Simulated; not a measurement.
Given this structure:

```cif
data_structure
_symmetry_space_group_name_H-M 'P 1'
_symmetry_Int_Tables_number 1
_cell_length_a 3.4789
_cell_length_b 3.4789
_cell_length_c 3.2820
_cell_angle_alpha 90.000
_cell_angle_beta 90.000
_cell_angle_gamma 90.000
_cell_volume 39.72
loop_
_atom_site_label
_atom_site_type_symbol
_atom_site_fract_x
_atom_site_fract_y
_atom_site_fract_z
_atom_site_occupancy
Ti1 Ti 0.00000 0.00000 0.00000 1
Ti2 Ti 0.50000 0.50000 0.50000 1
```

**Work out the structure from the coordinates.**

The element is titanium. Space group I4/mmm (No. 139), lattice body-centred tetragonal. The cell holds two atoms.

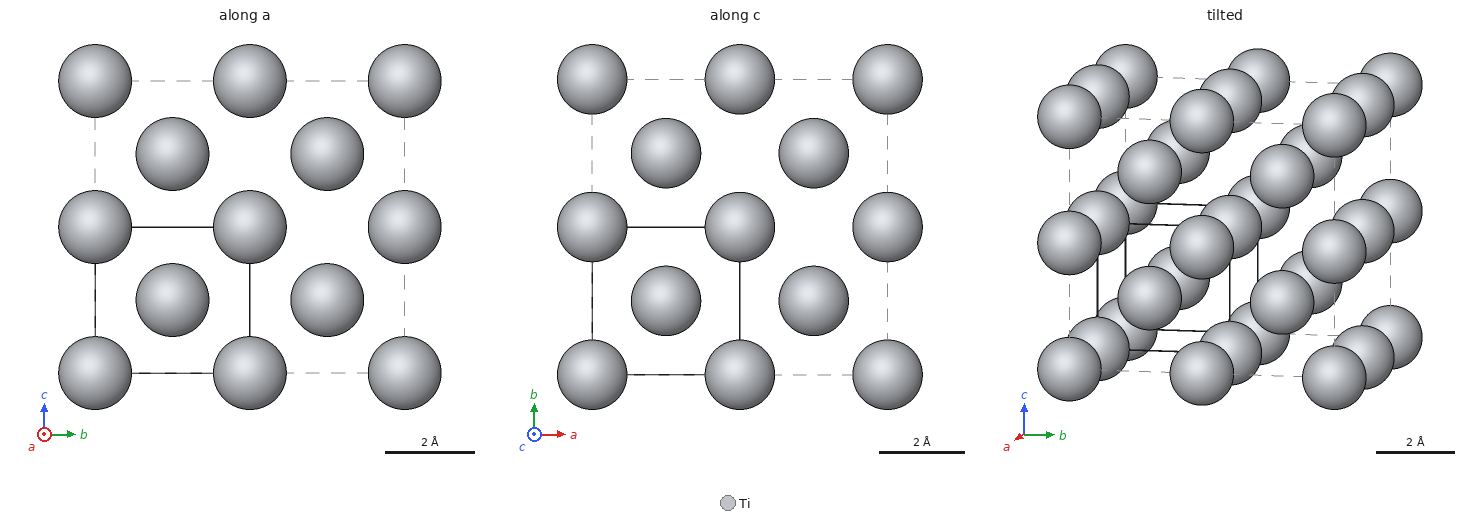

The image is a spheres-only drawing of a crystal, viewed along the a axis, along the c axis and slightly off an axis. Shown are 2×2×2 repeats of the conventional unit cell, one of them outlined in solid lines.

Origin of the cell: a measured structure from the Crystallography Open Database. The cell was then strained or its atoms displaced on purpose. It went into a calculation with the program.

At this level of theory the run's own cell isn't at rest (stretched, at -18 GPa), so its distances can differ from those at equilibrium, the more so the softer the solid.

Run time: a run of the LDA single point behind this took 6.7 s on one thread of Intel Xeon Platinum 8488C (Sapphire Rapids), with a peak memory of 0.44 GiB. Command: `dft run input.yaml --threads 1 --pin off --max-ram 2560MiB --backend cpu --events-out ev --progress --plain --runs-dir out`. The host was shared, so the time is rough. The program was a development build.
